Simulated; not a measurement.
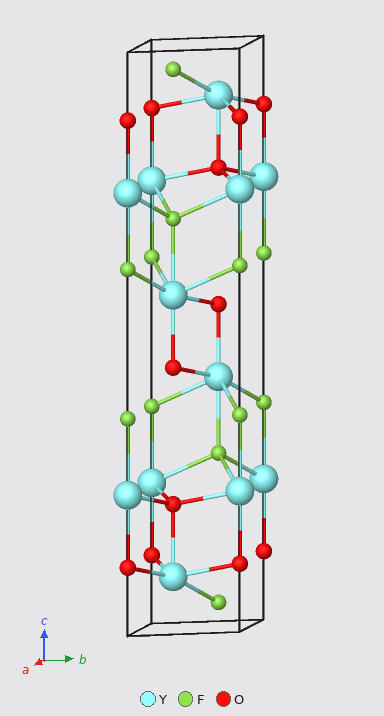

Ball-and-stick representation of a periodic structure, projected slightly off an axis. The wireframe shows the conventional unit cell. Cell: a = 3.80 Å, b = 3.80 Å, c = 18.90 Å, α = 90.00°, β = 90.00°, γ = 120.00°.

What is drawn is a structure as deposited in the Crystallography Open Database, scaled to 100.2 % of the listed volume; it hasn't been relaxed. It was run through an electronic-structure code as a DFT input.

Describe the crystal.

Answer. Its composition is YOF. It belongs to space group R-3m (No. 166) and has a rhombohedral (trigonal R) lattice. One cell contains 6 Y, 6 O, 6 F, 18 atoms in all. Y bonds to four F and four O in a distorted cubic arrangement (about 2.4 to 2.5 Å to F, 2.2 to 2.3 Å to O). F is linked to four Y in a distorted tetrahedral arrangement at about 2.4 to 2.5 Å. Around each O lie four Y in a distorted tetrahedral arrangement at about 2.2 to 2.3 Å. The bonds build a three-dimensional framework.

Theory: DFT, PAW plane waves, r2SCAN. Numerical settings: 500 eV cutoff, k-points about 0.24 Å⁻¹ apart, Fermi-Dirac smearing of 0.1 eV, no spin polarisation.

Classify it as metallic or gapped, with the value.

Answer. An insulator at this level, with a gap of 5.47 eV on the k-mesh.

What does a Bader analysis give?

Answer. Y +2.29 e; O -1.44 e; F -0.85 e.

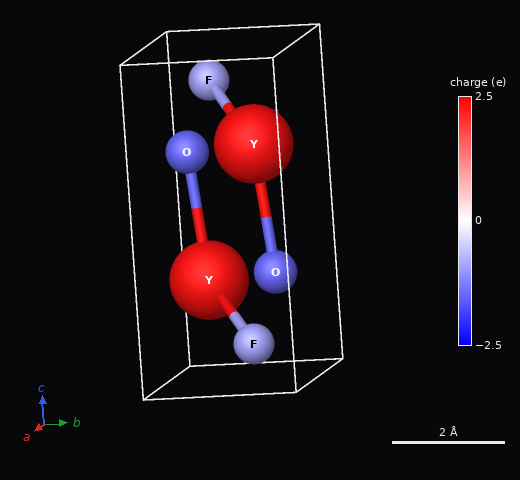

The atoms coloured by those charges. The run's cell of 6 atoms is drawn in a reduced setting, so axes and origin can differ from the first picture.

Does this geometry sit at a stationary point of the energy?

Answer. No. The largest force is 1.03 eV/Å, on O. The pressure is 0.1 GPa, close to zero. The stress isn't hydrostatic: its largest component is 2.4 GPa in size.

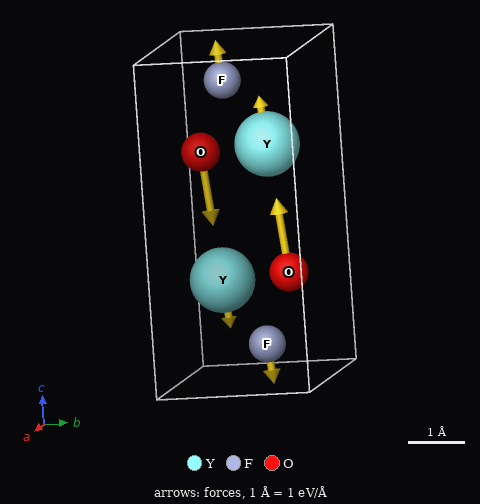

The forces as arrows. The run's cell of 6 atoms is drawn in a reduced setting, so axes and origin can differ from the first picture.

Timing: the run behind this (6 atoms in its input) took 66 s on one thread (processor not recorded). The program was a development build.
